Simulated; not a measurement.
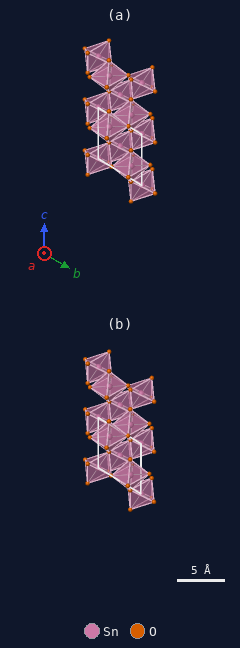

The structure of solid SnO₂ (set up in Imma) before (top) and after (bottom) a relaxation, at one scale.

Style: polyhedral. Shown: the cell of the calculation, repeated 1 × 1 × 2 with one cell outlined, along the a axis.

The run lets cell and atoms move.

Theory: Kohn-Sham DFT of a periodic cell, PBEsol with D3(BJ), built-in PAW.

The input:
```yaml
crystal:
  lattice:
    - [-3.248897, 3.41447, 3.414021]
    - [3.248897, -3.41447, 3.414021]
    - [3.248897, 3.41447, -3.414021]
  atoms:
    - { symbol: Sn, position: [0.5, 0.0, 0.0] }
    - { symbol: Sn, position: [0.5, 0.5, 0.5] }
    - { symbol: Sn, position: [0.003599, 0.753599, 0.25] }
    - { symbol: Sn, position: [0.996401, 0.246401, 0.75] }
    - { symbol: O, position: [0.806496, 0.803774, 0.497278] }
    - { symbol: O, position: [0.806496, 0.309218, 0.002722] }
    - { symbol: O, position: [0.302435, 0.24594, 0.056495] }
    - { symbol: O, position: [0.689445, 0.24594, 0.443505] }
    - { symbol: O, position: [0.310555, 0.75406, 0.556495] }
    - { symbol: O, position: [0.193504, 0.690782, 0.997278] }
    - { symbol: O, position: [0.697565, 0.75406, 0.943505] }
    - { symbol: O, position: [0.193504, 0.196226, 0.502722] }
hamiltonian:
  xc: pbesol
  pseudopotentials: { kind: paw }
  dispersion: d3bj
kpoints:
  mp_grid: { grid: [6, 6, 6] }
scf:
  occupations: { method: fermi_dirac, width: 0.05 }
output:
  forces: true
  stress: true
  eigenvalues: true
  write_density: true
  write_potential: true
  elf: true
  volumetric_format: npy
relax:
  f_tol: 0.01
  max_steps: 40
  cell: { stress_tol: 0.05 }
```

Launched with:
```bash
dft run input.yaml --threads 4 --pin off --max-ram 11264MiB --backend cpu --events-out ev --progress --plain --runs-dir out
```

Describe what moved and what it gained.

The largest moves relative to the cell, 0.027 Å, are those of O atoms. By element the largest moves are O 0.027 Å, Sn 0.024 Å. Cell: a = b = c 5.820 → 5.724 Å (−1.6 %), α 112.1° → 111.9°. Volume −4.8 %. Some distances before and after: O–Sn 2.093 → 2.053 Å. Within 0.06 Å the space group is P4_2/mnm at the start and P4_2/mnm at the end; at a tighter tolerance it can be lower. After 5 accepted moves (7 points after the start) the energy has fallen by 0.214 eV per cell of the calculation. Largest force component: 0.092 eV/Å at the start, 0.00033 eV/Å at the end. Pressure: −8.92 GPa at the start and −0.01 GPa at the end. At 2 points the geometry stayed and the basis and grid were re-selected for the new cell (energy shift of 30.9 meV per cell of the calculation at most each time). The run took 57 s on 4 threads of Arm Neoverse V2 (shared host), peak memory 0.76 GiB.
